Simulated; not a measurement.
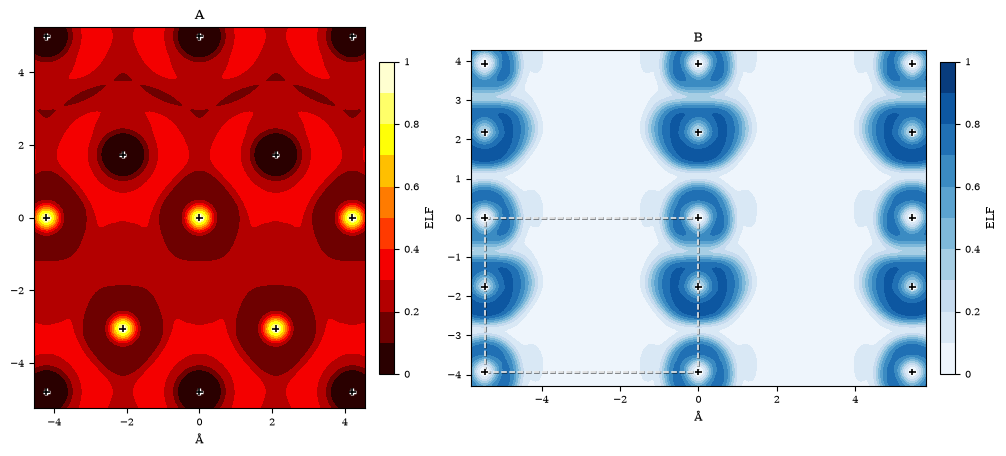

The ELF of 2 systems, each on a plane through atoms (crosses mark nuclei in the plane).

These are results of DFT PBEsol, scalar-relativistic, plane waves, PAW, not measurements.

System 1: WO$_{3}$, the (010) plane of the conventional cell. Space group Pmmn; changed on purpose from its base cell (normal strain along x +0.0267, normal strain along y +0.0400); not relaxed (largest force 0.8 eV/Å); computed pressure about −13 GPa in this cell; PAW files of the earlier set (soft_1).

```cif
data_structure
_symmetry_space_group_name_H-M 'P 1'
_symmetry_Int_Tables_number 1
_cell_length_a 5.4566
_cell_length_b 5.5273
_cell_length_c 3.9343
_cell_angle_alpha 90.000
_cell_angle_beta 90.000
_cell_angle_gamma 90.000
_cell_volume 118.66
loop_
_atom_site_label
_atom_site_type_symbol
_atom_site_fract_x
_atom_site_fract_y
_atom_site_fract_z
_atom_site_occupancy
W1 W 0.50000 0.00000 0.93526 1
W2 W 0.00000 0.50000 0.06474 1
O1 O 0.25000 0.75000 0.00000 1
O2 O 0.75000 0.75000 0.00000 1
O3 O 0.75000 0.25000 0.00000 1
O4 O 0.25000 0.25000 0.00000 1
O5 O 0.50000 0.00000 0.48954 1
O6 O 0.00000 0.50000 0.51046 1
```

System 2: Cu$_{3}$Sn, the (110) plane of the conventional cell. Space group P6₃/mmc; a structure from a database of computed crystals, not necessarily the ambient phase; computed pressure about −6 GPa in this cell; computed without spin polarisation; PAW files of the earlier set (soft_1).

```
Cu Sn
1.0
     5.65271    0.00000    0.00000
    -2.82636    4.89539    0.00000
     0.00000    0.00000    4.21014
Cu Sn
6 2
Direct
  0.15575 0.84425 0.75000
  0.31151 0.15575 0.25000
  0.84425 0.68849 0.25000
  0.15575 0.31151 0.75000
  0.68849 0.84425 0.75000
  0.84425 0.15575 0.25000
  0.33333 0.66667 0.25000
  0.66667 0.33333 0.75000
```

### Which map belongs to which system?

Panel A is system 2, Cu$_{3}$Sn: the plane holds Cu and Sn. Cu–Sn (2.73 Å): the ELF is about 0.35 at the midpoint. Panel B is system 1, WO$_{3}$: the plane holds W and O. W–O (1.75 Å): the ELF peaks at about 0.75 in the valence shell of O, 0.5 Å from its nucleus, and drops to about 0.30 between the two atoms.

Of two timed runs behind this (PBEsol single point; inputs of 8 atoms), the shorter took 45 s of wall time and the longer 47 s, on 2 to 4 threads of Arm Neoverse N1. Launch command of the longer: `dft run input.yaml --threads 2 --pin off --max-ram 4096MiB --backend cpu --events-out ev --progress --plain --runs-dir out`. The hosts were shared with other jobs. The program was a development build.
